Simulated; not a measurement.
The coordinates of a crystal:

```
W O
1.0
     0.00000    4.99955    0.00000
     0.01620    0.00000    5.00926
     2.68674    0.00000   -0.00856
W O
2 4
Direct
  0.00000 0.00000 0.50000
  0.50000 0.50000 0.00000
  0.77973 0.21946 0.00014
  0.27973 0.28054 0.49986
  0.72027 0.71946 0.50014
  0.22027 0.78054 0.99986
```

Question: Give a crystallographic description of this input.

Answer: Chemical formula WO$_{2}$. Within 0.01 Å the space group is P4_2/mnm (No. 136), primitive tetragonal. Cell content 2 W, 4 O; Z = 2. Each W atom is coordinated by six O and two W (1.98 to 2.06 Å to O, 2.69 Å to W). Each O has three W at 1.98 to 2.06 Å. The bonds build a three-dimensional framework.

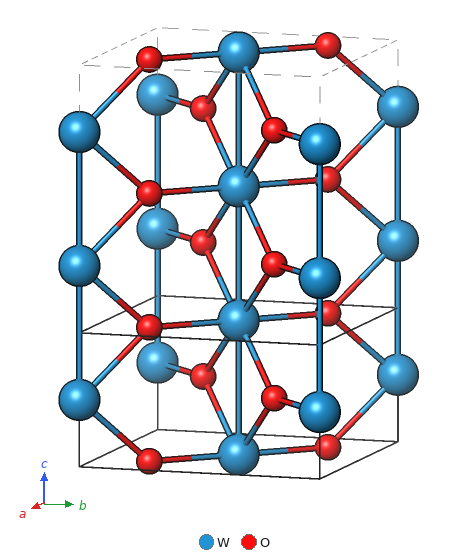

The crystal in a ball-and-stick representation, seen slightly off an axis. A block of 1×1×3 cells is shown, with one unit cell in solid outline. Colours: tungsten blue, oxygen red.

The model was built from a structure listed in the Materials Project. The geometry comes from a coarse first relaxation with DFT PBE, scalar-relativistic, plane waves, PAW.

Run time: the PBE cell relaxation behind this (6 atoms in its input) took 4.7 min (wall time) on one thread of Arm Neoverse V1, with a peak memory of 0.71 GiB. Command: `dft run input.yaml --threads 1 --pin off --max-ram 2560MiB --backend cpu --events-out ev --progress --plain --runs-dir out`. The host was shared, so the time is rough. The program was a development build.
